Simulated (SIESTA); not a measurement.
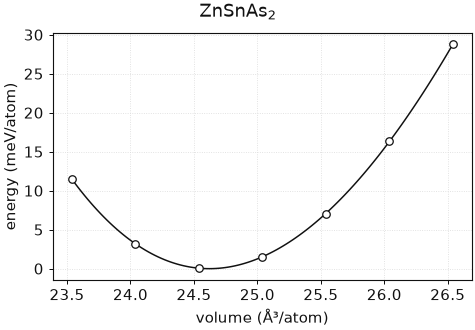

Plotted: energy against volume for ZnSnAs₂, space group I-42d (No. 122).

The given structure:
```cif
data_structure
_symmetry_space_group_name_H-M 'P 1'
_symmetry_Int_Tables_number 1
_cell_length_a 7.1660
_cell_length_b 7.1660
_cell_length_c 7.1660
_cell_angle_alpha 131.810
_cell_angle_beta 131.810
_cell_angle_gamma 70.529
_cell_volume 200.30
loop_
_atom_site_label
_atom_site_type_symbol
_atom_site_fract_x
_atom_site_fract_y
_atom_site_fract_z
_atom_site_occupancy
Sn1 Sn 0.25000 0.75000 0.50000 1
Sn2 Sn 0.50000 0.50000 0.00000 1
As1 As 0.11200 0.62500 0.98700 1
As2 As 0.87500 0.88800 0.51300 1
As3 As 0.63800 0.12500 0.01300 1
As4 As 0.37500 0.36200 0.48700 1
Zn1 Zn 0.75000 0.25000 0.50000 1
Zn2 Zn 0.00000 0.00000 0.00000 1
```

How it was computed, with SIESTA 5.4.2: DFT in numerical atomic orbitals with pseudopotentials, no spin polarisation; energies at scaled volumes of the given cell, shape and fractions fixed, counted from the fit's minimum, third-order Birch-Murnaghan fit. Level: LDA.

k mesh 5×5×5; occupations Fermi–Dirac; smearing width 0.05 eV; potentials PseudoDojo 0.4 standard, converted to PSML, two zetas on semicore shells; program settings basis DZP, mesh cutoff 800 Ry.

This calculation gives: equilibrium volume 24.62 Å³/atom and bulk modulus 71.0 GPa.

Now the level changes from LDA to PBEsol. How do these quantities change?

The equilibrium volume rises from 24.62 to 25.34 Å³/atom (+2.9 %) and the bulk modulus falls from 71.0 to 67.4 GPa (−5.1 %).

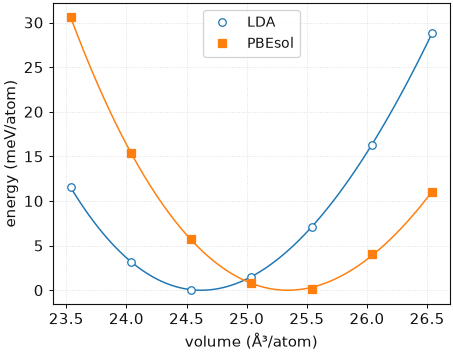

The two results together.

For both, limits of the calculation: mulliken charges of long orbitals; short basis over semicore shells; valence orbitals made in semicore potential; the atomic fractions, and in a volume scan the shape, are frozen while scaling, which makes layered, chain and framework solids too stiff.

V0 and the bulk modulus come from third-order Birch–Murnaghan fits.

Wall times with 8 atoms in the input: LDA single point (7 runs), 1.8 to 2 min each; PBEsol single point (7 runs), 1.9 to 2.2 min each; LDA equation of state, 13 min; PBEsol equation of state, 14 min. They ran on one thread of AMD EPYC 9R45 (Zen 5). The times give a sense of scale, and aren't a controlled comparison. The hosts were shared, so the times are rough.
